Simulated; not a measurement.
# Single-point calculation, with input and output: BN

- system: BN (F-43m, 2 atoms in the cell)
- method: DFT, r2SCAN, plane waves, PAW, no spin polarisation

The structure derives from an entry of the Crystallography Open Database. Figures and captions count atoms from 1; the log counts them from 0 in places.

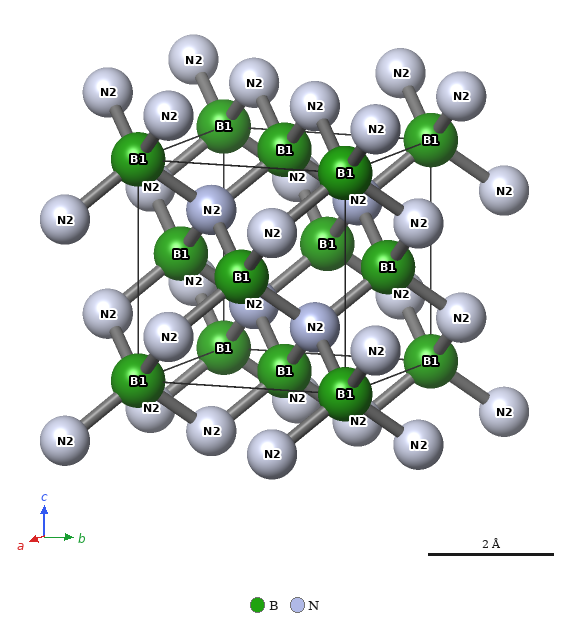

*The structure (ball-and-stick view of the cell 4 times as large as that of the calculation, set on its symmetry axes, seen slightly off an axis; neighbours outside the cell are drawn fainter; atoms are numbered from 1 in the order of the input).*

Input
```yaml
crystal:
  lattice:
    - [0.0, 1.8048042025, 1.8048042025]
    - [1.8048042025, 0.0, 1.8048042025]
    - [1.8048042025, 1.8048042025, 0.0]
  atoms:
    - { symbol: B, position: [0.0, 0.0, 0.0] }
    - { symbol: "N", position: [0.75, 0.75, 0.75] }
basis:
  ecutwfc: 500
  ecutrho_ratio: 4
kpoints:
  mp_grid: { grid: [12, 12, 12], shift: [0.5, 0.5, 0.5] }
hamiltonian:
  xc: r2scan
scf:
  occupations: { method: gaussian, width: 0.05 }
output:
  forces: true
  stress: true
  write_density: true
  write_potential: true
  elf: true
  volumetric_format: npy
```

Launch command:
```bash
dft run input.yaml --threads 4 --pin off --max-ram 7168MiB --backend cpu --events-out ev --progress --plain --runs-dir out
```

The program's output
```
Warning: crystal.symmetry: narrowed to the stabiliser of the k-point mesh — unitary ops 24 → 6; excluded 18 operations that carry a point of the 12×12×12 mesh (shift [0.5, 0.5, 0.5]) off the mesh (the run samples exactly the mesh kpoints.mp_grid names, as under crystal.symmetry.detect: false, and its converged state has the mesh's symmetry, not the crystal's; ε∞, the Born charges and the force constants of a linear response (`dielectric:` by the response, `phonons.method: dfpt`) are averaged over those of the crystal's operations that the state keeps within a tolerance, where `mesh_tensors`, `unaveraged_element` or `gamma_mean_max_change_ev_ang2` stands beside them; a row that `dielectric.field_direction` solves alone is averaged likewise, with nothing beside; a Γ-centred mesh of equal divisions is mapped onto itself by every operation and keeps the whole group, as does a half-shifted one under kpoints.further_shifts: images)
Engine: dft, aarch64-unknown-linux-gnu
Pseudopotentials: kind: paw
Pseudopotential: B, paw, valence charge 3, recommended cutoff 500 eV (meta_gga), B.paw
Pseudopotential: N, paw, valence charge 5, recommended cutoff 500 eV (meta_gga), N.paw
Functional definition: r2SCAN
  parameter k0 = 0.174
  parameter k1 = 0.065
  parameter a1 = 4.9479
  exchange = r2scan_x(k0 = k0, k1 = k1, a1 = a1)
  correlation = r2scan_c
Crystal: 2 atoms, lattice volume = 11.758 Å³
Basis set: ecut = 500 eV, 307 PW (Γ), exchange–correlation on 80×80×80 points (64 copies of the dense FFT grid, shifted against one another)
Bands: 8, of which v1, the nominal top of the filled ones, is band 4 counted from 1 (3 counted from 0)
Symmetry: 6 space group operations
k-points: 182 of 1728 (time reversal used)
Non-local potential: B, projectors of the file, l = 0: 2, l = 1: 2, l = 2: 1
Non-local potential: N, projectors of the file, l = 0: 2, l = 1: 2, l = 2: 1
PAW form: soft (Blöchl's): semilocal exchange-correlation on the pseudo side does not see the compensation charge
PAW frozen core: B, regenerated for the run's functional (the file was generated under x = pbe(κ = 0.804, μ = 0.2195149727645171), c = pbe(β = 0.06672455060314922))
PAW frozen core: N, regenerated for the run's functional (the file was generated under x = pbe(κ = 0.804, μ = 0.2195149727645171), c = pbe(β = 0.06672455060314922))
PAW one-centre angular grid: B, 302 points (default); XC on 160 Gauss nodes
PAW one-centre angular grid: N, 302 points (default); XC on 160 Gauss nodes
Initial density: superposition of atomic densities (neutral atoms: chi_scale 0, normalization atom), corrected by the library's trained network
Initial wavefunctions: pseudopotential atomic-orbital guess
Functional: x = r2scan, c = r2scan; τ floored in thin density (d = 2e-4 eV/Å³)
SCF iter   1: F=—  HF=-543.914214 eV  |F-HF|=—  |Δ(HF+E_count)|=         —  Δρ=1.17e-2  dr2=1.22e-2  dr2_τ=3.29e-1  ethr=1.77e-3  ⟨swp⟩=4.6  Hψ=9593  notcnv=0
preconditioner: auto → none  [insulator: Δε(μ)=5.152 eV  Ē_g=21.381 eV  σ=0.050 eV  W_gap=1.00  n_scr=0 (ndim 8)  ℏωp=30.6 eV  f_vac=0.000  D(μ)=0.00/eV (n_scr^D=0)  ε∞_Penn≈3.1]
SCF iter   2: F=—  HF=-544.006360 eV  |F-HF|=—  |Δ(HF+E_count)|=   9.21e-2  Δρ=6.54e-3  dr2=1.85e-3  dr2_τ=2.28e-4  ethr=1.53e-4  ⟨swp⟩=2.0  Hψ=4368  notcnv=0
SCF iter   3: F=—  HF=-544.006608 eV  |F-HF|=—  |Δ(HF+E_count)|=   2.48e-4  Δρ=1.59e-3  dr2=1.09e-4  dr2_τ=2.90e-5  ethr=2.31e-5  ⟨swp⟩=2.0  Hψ=1904  notcnv=0
SCF iter   4: F=—  HF=-544.006622 eV  |F-HF|=—  |Δ(HF+E_count)|=   1.46e-5  Δρ=1.61e-4  dr2=1.58e-6  dr2_τ=1.72e-7  ethr=1.37e-6  ⟨swp⟩=2.0  Hψ=2179  notcnv=0
SCF iter   5: F=—  HF=-544.006623 eV  |F-HF|=—  |Δ(HF+E_count)|=   2.56e-7  Δρ=6.21e-5  dr2=3.70e-7  dr2_τ=1.69e-8  ethr=1.97e-8  ⟨swp⟩=2.6  Hψ=2204  notcnv=0
SCF iter   6: F=-544.006623 eV  HF=-544.006623 eV  |F-HF|=2.59e-9  |Δ(HF+E_count)|=   4.22e-9  Δρ=1.07e-5  dr2=9.73e-9  dr2_τ=2.30e-10  ethr=1.25e-9  ⟨swp⟩=8.9  Hψ=9992  notcnv=0
SCF 1 converged in 6 iterations: F = -544.006623 eV  dr2 = 9.73e-9
  greatest PAW one-centre occupation: 0.797 electrons in one spin orbital (limit 2), on the N atom at site 1 (counted from 0), in its partial waves of l = 0
SCF converged after 6 iterations
Free energy (F): -544.006623 eV
Harris-Foulkes:  -544.006623 eV  (|F-HF|=2.59e-9)
Internal energy: -544.006623 eV  (E = F + TS)
E sigma→0 (E₀):  -544.006623 eV
Fermi energy:    13.636227 eV
--- Per-component energies (eV) ---
  E_band       = 22.331994
  E_kinetic    = 186.172117
  E_local      = -174.769049  (includes V_loc(G=0)·N_el)
  E_nonlocal   = 55.887480
  E_hartree    = 49.520728
  E_xc         = -92.367607
  E_vxc        = -127.842304  (∫ρ·V_xc dr)
  E_paw        = -209.482342  (= ΣΔE_a)
  E_vpaw       = -23.157203  (= ΣTr[D̂ρ^β])
  E_aug_tail   = 0.000018  (compensation charges beyond the density's cutoff)
  E_vtau       = 7.000603  (kinetic-family band-sum trace: ∫τ·v_τ [+ j·A + Jᵃ·Aᵃ] dr)
  E_ewald      = -358.919961
  E_core_change = -0.048007  (= ΣΔE_core)
  E_smearing   = -0.000000  (= −TS)
  E_closure    = -0.000000  (closes the sum)
  Σ components = -544.006623   (vs F -544.006623, Δ=0.00e0)
--- Forces (eV/Å), atoms counted from 1 ---
  atom   1  B      0.00000357     0.00000357     0.00000357
  atom   2  N     -0.00000360    -0.00000360    -0.00000360
  max |Σ_I F_I| component: 2.35e-8 eV/Å
--- Stress (GPa, compression-positive) ---
        0.040721      -0.000076      -0.000076
       -0.000076       0.040721      -0.000076
       -0.000076      -0.000076       0.040721
  P = ⅓ Tr σ = 0.0407 GPa (0.407 kbar)
--- Band table (eV; the first three rows and the last of 182) ---
  k-point 0: bands = ["-10.2151", "10.8265", "11.0324", "11.0324", "20.7363", "20.7439", "20.7439", "22.3296"]
  k-point 1: bands = ["-9.9817", "9.7614", "10.5042", "10.9477", "20.9184", "20.9330", "21.3677", "23.0779"]
  k-point 2: bands = ["-9.4076", "7.4996", "9.9401", "10.5471", "21.2930", "21.5411", "22.0688", "24.5002"]
  k-point 181: bands = ["-5.8474", "0.1453", "8.3966", "8.8713", "21.9983", "22.6947", "23.0681", "27.7429"]
```

File rho_z.tsv
```
# z_ang	rho[e/angstrom^3]
# format = dft-planar-average/11
# lattice	0.000000000	1.804804202	1.804804202
# lattice	1.804804202	0.000000000	1.804804202
# lattice	1.804804202	1.804804202	0.000000000
# sites	2
# site	5	0.000000000	0.000000000	0.000000000
# site	7	2.707206304	2.707206304	2.707206304
0.000000	7.289361e-1
0.127619	5.897704e-1
0.255238	4.817879e-1
0.382857	4.053682e-1
0.510476	3.556531e-1
0.638095	3.280033e-1
0.765714	3.205795e-1
0.893333	3.349214e-1
1.020951	3.738731e-1
1.148570	4.404344e-1
1.276189	5.371935e-1
1.403808	6.606997e-1
1.531427	7.960233e-1
1.659046	9.238920e-1
1.786665	1.032439e0
1.914284	1.113319e0
2.041903	1.149928e0
2.169522	1.122678e0
2.297141	1.027671e0
2.424760	8.849990e-1
```

File v_z.tsv
```
# z_ang	v_es[eV]	v_tot[eV]
# format = dft-planar-average/11
# xc	r2scan
# density_cutoff_ev	2000
# datasets	B=:simpson_from_first_knot:soft:shift=0	N=:simpson_from_first_knot:soft:shift=0
# lattice	0.000000000	1.804804202	1.804804202
# lattice	1.804804202	0.000000000	1.804804202
# lattice	1.804804202	1.804804202	0.000000000
# sites	2
# site	5	0.000000000	0.000000000	0.000000000
# site	7	2.707206304	2.707206304	2.707206304
0.000000	-3.895766e0	-1.892471e1
0.127619	-1.757921e0	-1.575669e1
0.255238	5.487616e-1	-1.230228e1
0.382857	2.918880e0	-8.867735e0
0.510476	5.425235e0	-5.607543e0
0.638095	7.861593e0	-2.694832e0
0.765714	9.792286e0	-6.206817e-1
0.893333	1.098903e1	4.035728e-1
1.020951	1.128460e1	3.882937e-1
1.148570	1.051795e1	-9.076144e-1
1.276189	8.765929e0	-3.481996e0
1.403808	6.301082e0	-6.903264e0
1.531427	3.538256e0	-1.059412e1
1.659046	7.976727e-1	-1.408924e1
1.786665	-1.771914e0	-1.728238e1
1.914284	-4.032005e0	-2.012235e1
2.041903	-5.745261e0	-2.217306e1
2.169522	-6.640799e0	-2.312745e1
2.297141	-6.571635e0	-2.294429e1
2.424760	-5.590361e0	-2.148252e1
```

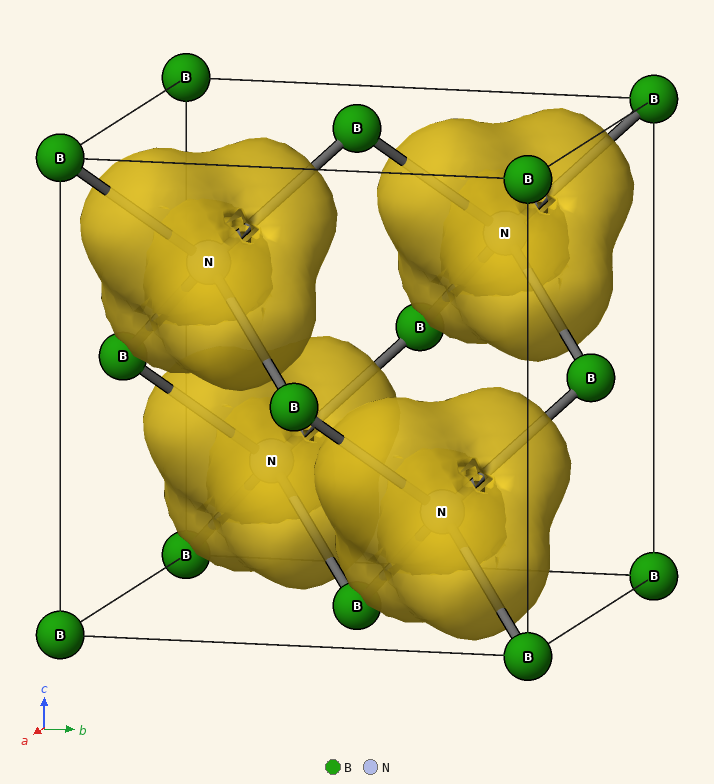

*Isosurface of the ELF at 0.7 (yellow), seen slightly off an axis. Core shells and regions of very low density are left out. Sticks mark near contacts. The outline is the cell set on symmetry axes.*

Along the contacts the grid gives the following. In a PAW calculation such maps are meaningful between the atoms, not at the nuclei.

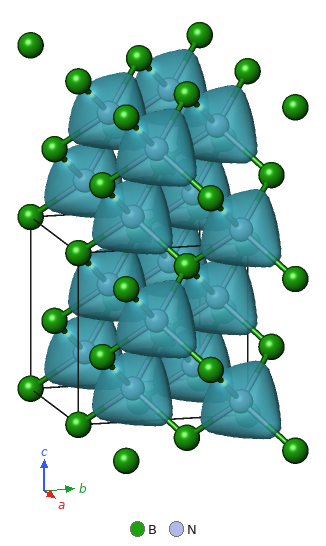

*Isosurface of the valence electron density at 1 e/Å³ (cyan), seen slightly off an axis. Sticks mark near contacts. The outline is the cell set on symmetry axes.*

At this value the density breaks into separate islands; it holds about 50 % of the electrons treated as valence. On the grid the lowest density along these lines, outside the cores, is 1.2 e/Å³ (B–N, 1.56 Å).

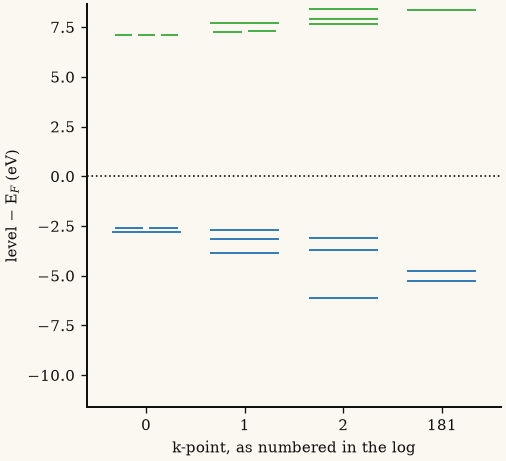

*Kohn–Sham levels near the Fermi level (dotted) at the few k-points that the log prints; levels within 0.02 eV of each other stand side by side.*

Among these points the highest filled and lowest empty levels are 9.70 eV apart; the gap on the full mesh, 5.21 eV, has an edge at a point that isn't printed.

Key numbers

- outcome: converged
- space group (tolerance 0.01 Å): F-43m (216)
- electrons treated: 8
- free energy: −544.0066 eV
- Fermi energy: 13.636 eV
- gap on the k-point mesh: 5.21 eV
- pressure: 0.04 GPa
- largest force (length of the vector): under 0.001 eV/Å
- hardware: 4 threads of Arm Neoverse V1, 24 GiB of memory available, shared host
- wall time: 1.6 s (CPU time 5.8 s)
- peak memory: 0.33 GiB

Remarks

Settings noted for this run: kpoints.mp_grid.shift = [0.5, 0.5, 0.5]. The program warns: the k-point mesh lowers the symmetry that the run can use.
